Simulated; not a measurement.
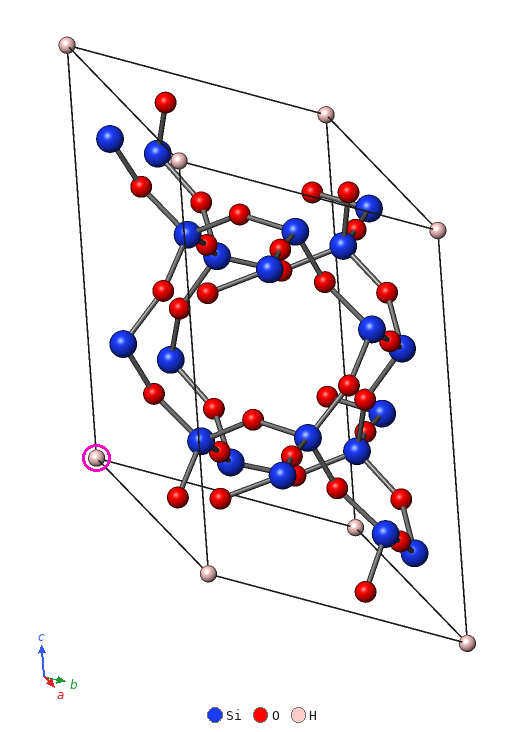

View slightly off an axis, drawn as a ball-and-stick model. The wireframe shows the simulation cell.

Cell constants: a = 9.838 Å, b = 9.838 Å, c = 10.094 Å, α = 104.86°, β = 104.86°, γ = 117.35°.

The bonds drawn are O–Si up to 2.05 Å (cut-off distances).

The composition is Si₁₆HO₃₂.

Question: Describe the environment of the O atoms.

Answer: Two Si at about 1.6 Å.

Question: Name the atom inside the ring and give its neighbours.

Answer: It is a hydrogen atom to which the drawing's distance rule gives no bond; its nearest neighbours are five O at about 2.7 to 3.0 Å.

Question: How far does the bonding extend?

Answer: The bonds build a three-dimensional framework; H atoms get no bond from the drawing's distance rule.

The structure was taken from a structure listed in the Materials Project, repeated into a supercell with a point defect put in. The atoms were relaxed in a fixed cell with DFT PBE, scalar-relativistic, plane waves, PAW.

The PBE relaxation behind this (49 atoms in its input) took 3.2 min of wall time on 4 threads of Intel Xeon 6975P-C (Granite Rapids), with a peak memory of 3 GiB. The host was shared, so the time is rough. The program was a development build.
